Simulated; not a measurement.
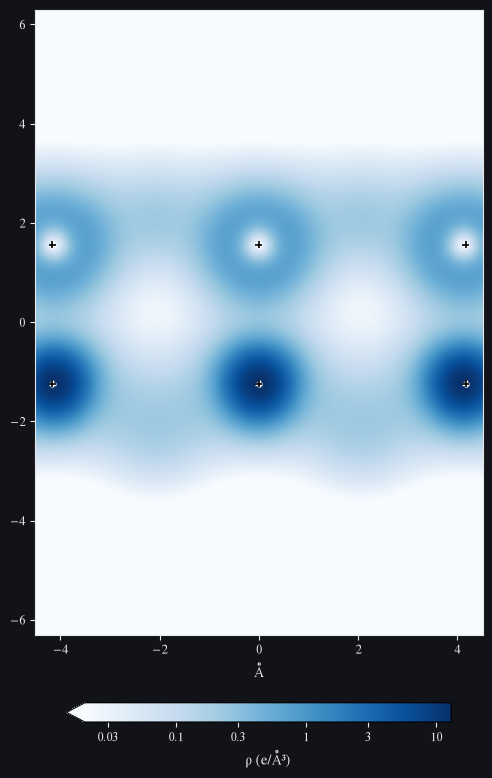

The valence pseudo-density on a plane through atoms (crosses mark nuclei in the plane).

Method: DFT PBE+D3(BJ), scalar-relativistic, plane waves, PAW.

Candidates:
A. InP (slab), a = 8.33 Å, b = 8.33 Å, c = 20.25 Å, α = 90.00°, β = 90.00°, γ = 120.00°. Relaxed with some atoms or directions held in place (force components of up to 0.4 eV/Å remain).
B. WSe₂, a = 6.56 Å, b = 6.56 Å, c = 12.79 Å, α = 90.00°, β = 90.00°, γ = 120.00°. Space group P6₃/mmc; a cell that goes back to a database of computed crystals (as listed there, or changed since), not necessarily the ambient phase.
C. Ti (slab), a = 5.71 Å, b = 5.71 Å, c = 23.99 Å, α = 90.00°, β = 90.00°, γ = 120.00°. Relaxed with some atoms or directions held in place (force components of up to 0.4 eV/Å remain); computed without spin polarisation.

Question: Which system is this?

Answer: Candidate A: InP on the (100) plane of the calculation cell, a cut from vacuum to vacuum, which holds In and P. In–P (2.81 Å): the density is about 0.27 e/Å³ at the midpoint.

Wall times: PBE+D3(BJ) single point (24 atoms), 4.4 s; PBE+D3(BJ) relaxation (2 runs, 16 atoms), 21 to 24 s each. They ran on 4 threads of various AMD EPYC, Arm Neoverse and Intel Xeon processors. The times give a sense of scale, and aren't a controlled comparison. The hosts were shared, so the times are rough. The program was a development build.
